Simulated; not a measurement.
Consider SnO2.

Input

```
crystal:
  lattice:
    - [3.0222033288, 0.0, 0.0]
    - [-1.5111016644, 2.6173048581, 0.0]
    - [0.0, 0.0, 11.6794872817]
  atoms:
    - { symbol: Sn, position: [0.0, 0.0, 0.5] }
    - { symbol: Sn, position: [0.0, 0.0, 0.0] }
    - { symbol: O, position: [0.6666666667, 0.3333333333, 0.4018666787] }
    - { symbol: O, position: [0.6666666667, 0.3333333333, 0.0981333213] }
    - { symbol: O, position: [0.3333333333, 0.6666666667, 0.5981333213] }
    - { symbol: O, position: [0.3333333333, 0.6666666667, 0.9018666787] }
basis:
  ecutwfc: 420
kpoints:
  mp_grid: { grid: [12, 12, 4] }
hamiltonian:
  xc: pbe
  dispersion: d3bj
scf:
  occupations: { method: gaussian, width: 0.05 }
output:
  forces: true
  stress: true
  eigenvalues: true
  write_density: true
  write_potential: true
  elf: true
  volumetric_format: npy
```

Launched as:

```sh
dft run input.yaml --threads 1 --pin off --max-ram 2560MiB --backend cpu --events-out ev --progress --plain --runs-dir out
```

Below, planes, directions and counts refer to the conventional cell (a = 3.02 Å, b = 3.02 Å, c = 11.68 Å, α = 90.00°, β = 90.00°, γ = 120.00°).

Space group P6₃/mmc; a cell that goes back to a database of computed crystals (as listed there, or changed since), not necessarily the ambient phase; not relaxed (largest force 0.6 eV/Å); computed pressure about 10 GPa in this cell.

Computed with an electronic-structure code, DFT PBE+D3(BJ), scalar-relativistic, plane waves, PAW.

### Predict the valence pseudo-density and electron localisation function between the atoms.

Sn–O (2.09 Å): ρ at the midpoint is about 0.65 e/Å³; the ELF peaks at about 0.80 in the valence shell of O, 0.6 Å from its nucleus, and is about 0.25 at the midpoint: no shared electron pair shows on this line.

### Metal or insulator at this level of theory?

It is gapped, with a Kohn–Sham gap of 3.2 eV on the k-point mesh, an upper bound to the gap of this method.

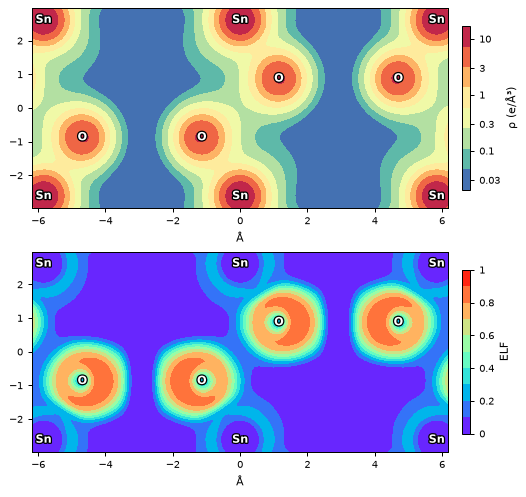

Computed valence pseudo-density and electron localisation function on the (110) plane of the conventional cell, in this order. 

Timing: the PBE+D3(BJ) single point behind this (6 atoms in its input) needed 13 s (wall time) on one thread of Arm Neoverse V1, with a peak memory of 0.41 GiB. The host was shared with other jobs. The program was a development build.
